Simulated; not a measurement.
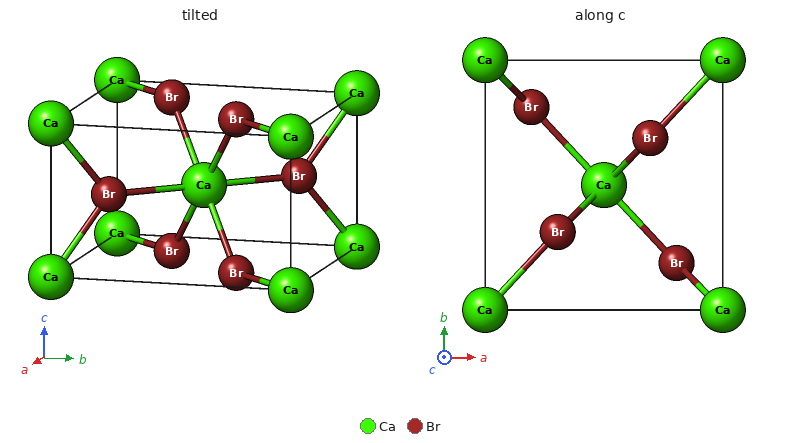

The image is a ball-and-stick drawing of a crystal, viewed slightly off an axis and along the c axis. One conventional unit cell is framed, with atoms on its boundary repeated.

CaBr2, space group Pnnm (No. 58), a = 6.990 Å, b = 7.345 Å, c = 4.599 Å, α = 90.00°, β = 90.00°, γ = 90.00°. It goes back to a structure based on an entry of the Crystallography Open Database. The cell was then strained or its atoms displaced on purpose. A calculation with the program used it as input.

This one geometry was computed with an electronic-structure code (DFT, plane waves, PAW) at three levels of theory: r2SCAN, HSE06 and PBE. It was relaxed with r2SCAN and then strained.

How does the band gap change with the level of theory?

PBE: a gap of 4.08 eV, direct; r2SCAN: a gap of 4.77 eV, direct; HSE06: a gap of 5.23 eV, direct.

Collect the results in a table.

| level | cutoff (eV) | k-mesh of the run's cell | gap (eV) | pressure (GPa) |
| --- | --- | --- | --- | --- |
| r2SCAN | 500 | 4×4×6 | 4.77 | -3.1 |
| HSE06 | 420 | 2×2×4 | 5.23 | -2.7 |
| PBE | 420 | 4×4×6 | 4.08 | -2.5 |

Gaps are taken on the k-mesh, the band path or extra points of each run.

Wall times with 6 atoms in the input: PBE single point, 4.8 s; r2SCAN single point, 12 s; HSE06 single point, 65 s. They ran on 4 threads of Arm Neoverse V1. Each time covers all that its run computed. The hosts were shared, and the program was a development build.
